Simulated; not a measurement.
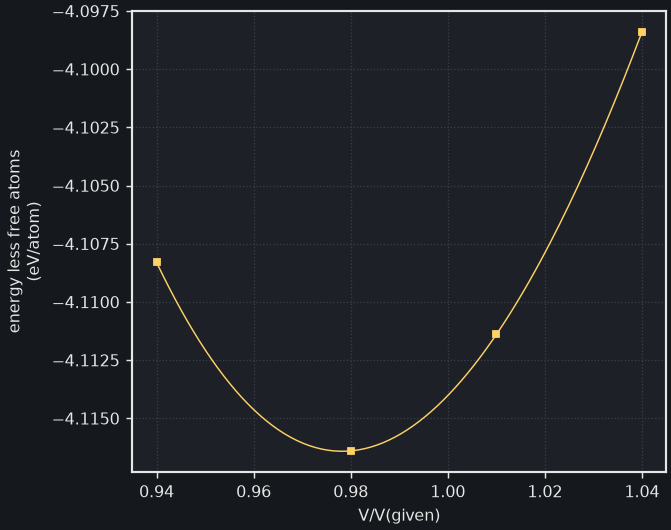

The figure shows the energy less free atoms against V/V(given).

How it was computed, with an electronic-structure code: periodic Kohn-Sham DFT of a crystal at fixed atoms, scaled to the stated factor times the given cell; pressure positive in compression, energy less spherical unpolarised free atoms. Level: LDA.

### For which of these solids was it computed?
A. WS₂, R3m (No. 160), 17.7 Å³/atom
B. TaAl₃, I4/mmm (No. 139), 15.8 Å³/atom
C. Se, P3_121 (No. 152), 27.3 Å³/atom

C, Se: energy less free atoms from −4.1164 eV/atom to −4.0984 eV/atom. The others give: TaAl₃, energy less free atoms from −6.1674 eV/atom to −6.1321 eV/atom, V0 15.19 Å³/atom, B0 145 GPa; WS₂, energy less free atoms from −8.2523 eV/atom to −8.1951 eV/atom, V0 17.37 Å³/atom, B0 177 GPa.

For Se, limits of the calculation: the atomic fractions, and in a volume scan the shape, are frozen while scaling, which makes layered, chain and framework solids too stiff.

For TaAl₃, limits of the calculation: no spin-orbit coupling on heavy atoms; the atomic fractions, and in a volume scan the shape, are frozen while scaling, which makes layered, chain and framework solids too stiff.

For WS₂, limits of the calculation: no spin-orbit coupling on heavy atoms; the atomic fractions, and in a volume scan the shape, are frozen while scaling, which makes layered, chain and framework solids too stiff.

Cost: 17 timed runs behind this (inputs of 3 to 4 atoms) took 70 s to 5.9 min of wall time each (median 3.1 min), on one thread of Arm Neoverse V1 or Arm Neoverse V2. Launch command of the longest: `dft run input.yaml --threads 1 --pin off --max-ram 6144MiB --backend cpu --events-out ev --progress --plain --runs-dir out`. The hosts were shared, so the times are rough. The program was a development build.
